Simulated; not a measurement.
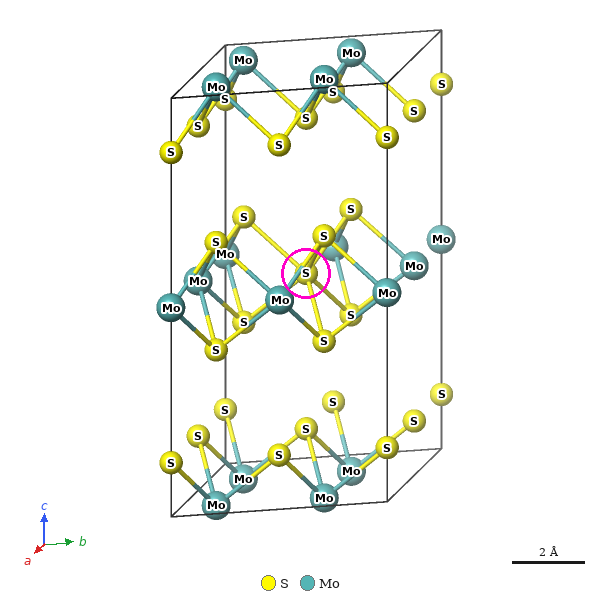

The figure gives a ball-and-stick picture of the atoms, viewed slightly off an axis. The parallelepiped is the supercell. The host is MoS2, in a cell of 24 sites, and the cell carries a charge of +1. A ring marks the defect's site.

What imperfection does the supercell contain?

Answer. Sulfur on a molybdenum site (an antisite). It is bonded to six S in a trigonal prismatic arrangement at about 2.4 Å. Some metal-metal contacts may not be counted.

The calculation used DFT PBE+D3(BJ), scalar-relativistic, plane waves, PAW, with a basis cut at 420 eV, k-mesh 3×3×2, Gaussian smearing of 0.01 eV, collinear spins.

Does the defect carry a magnetic moment?

Answer. Yes, a net moment of 0.2 μB per cell in this solution, though bands are partly filled on the k-mesh, so it needn't be a moment of the defect.

The atoms were relaxed in the host's cell with DFT PBE+D3(BJ), scalar-relativistic, plane waves, PAW.

The PBE+D3(BJ) relaxation behind this (24 atoms in its input) took 46 s of wall time on 4 threads of AMD EPYC 7R43 (Zen 3), with a peak memory of 1.4 GiB. The machine was shared, so the time is rough. The program was a development build.
